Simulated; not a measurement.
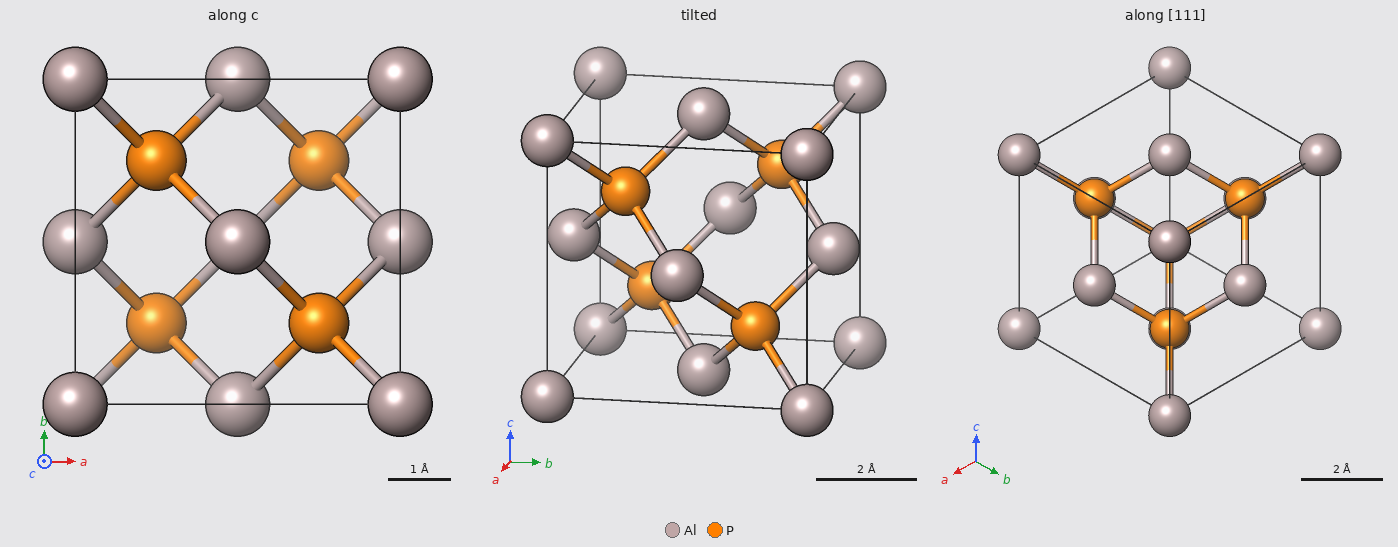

An orthographic ball-and-stick view of the structure, along the c axis, slightly off an axis and along [111]. Lines trace the edges of the conventional unit cell.

Cell parameters: a = 5.31 Å, b = 5.31 Å, c = 5.31 Å, α = 90.00°, β = 90.00°, γ = 90.00°.

### Read off the composition.

AlP. The cell holds 4 Al, 4 P, counting shared atoms by their share.

### Give the crystal system and centring.

Face-centred cubic.

### Identify the space group.

F-43m (No. 216), with Al on 4a and P on 4c.

### To which structure type does it belong?

Zinc blende (sphalerite type).

### Is the bonded network molecular, chain-like, layered or three-dimensional?

The bonds build a three-dimensional framework.

The initial geometry was a structure as deposited in the Crystallography Open Database. The cell was then strained or its atoms displaced on purpose. The program was used for an electronic-structure calculation on it.

Cost: the PBEsol phonon run behind this took 12 s of wall time on one thread of AMD EPYC 9R45 (Zen 5), with a peak memory of 0.55 GiB. The host was shared, so the time is rough. The program was a development build.
